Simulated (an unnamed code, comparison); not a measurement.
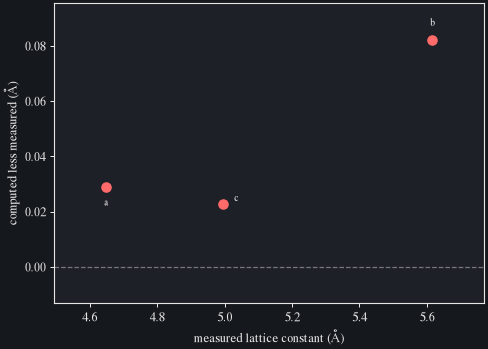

The figure shows the comparison of calculated and measured values of the lattice constant for FeNbO₄, space group P2/c (No. 13). The deviations are plotted against the measured values.

How it was computed, with the unnamed code: density functional and related methods for the ideal system with static nuclei, beside a published experiment.

| setting | value |
| --- | --- |
| measurement temperature | 300 K |
| method | PBE |
| wave cutoff | 420 eV |
| k mesh | 4x4x4 |

The measurement: XRD Rietveld refinement; powder.

How well does the calculation follow the measurement?

The mean deviation, computed less measured, is 0.045 Å and the mean absolute deviation 0.045 Å; every computed value is too high.

Which value is missed most?

The largest miss is that of b: 5.698 computed against 5.616 Å measured.

Note: about the measurement of a: sample contains Nb2O5, NbO2 and Fe2O3 impurities; modest refinement quality (chi2 about 7); same axis in the same P2/c setting; 300 K against static lattice; about the measurement of b: sample contains Nb2O5, NbO2 and Fe2O3 impurities; modest refinement quality (chi2 about 7); same axis in the same P2/c setting; 300 K against static lattice; about the measurement of c: sample contains Nb2O5, NbO2 and Fe2O3 impurities; modest refinement quality (chi2 about 7); same axis in the same P2/c setting; 300 K against static lattice.

Notes kept with the whole set of runs made for this paper; some concern runs or levels that aren't shown here:
- the PBE+U run may lie on a higher electronic state than the lowest, so its differences and fits are less sure
- the PBE run may lie on a higher electronic state than the lowest, so its differences and fits are less sure
- the r2SCAN run may lie on a higher electronic state than the lowest, so its differences and fits are less sure
- Runs in an order other than the parallel one start from the cell relaxed with parallel moments.
- Several PBE runs start on purpose from the saved state of the run before and warn of a different spin seed; their moments stay within 0.005 μB of the ground state's.
- Several PBE+U runs start on purpose from the saved state of the run before and warn of a different spin seed; their moments stay within 0.005 μB of the ground state's.
- Several r2SCAN runs start on purpose from the saved state of the run before and warn of a different spin seed; their moments stay within 0.005 μB of the ground state's.
- Under +U the open shells can settle in a state that is not the lowest; the run searched for lower states on a coarse mesh only.

Wall times with 12 atoms in the input, where recorded: PBE+U cell relaxation, 92 s on 8 threads of Intel Xeon at 2.5 GHz (Skylake/Cascade Lake); PBE cell relaxation, 1.7 min on 4 threads of Intel Xeon at 2.5 GHz (Skylake/Cascade Lake); r2SCAN cell relaxation, 3.1 min on 8 threads of Arm Neoverse N1. Launch command of the longest: `dft run input.yaml --threads 8 --pin off --max-ram 22528MiB --backend cpu --events-out ev --progress --plain --runs-dir out`. The times give a sense of scale, and aren't a controlled comparison. The hosts were shared with other jobs. The unnamed code was a development build.
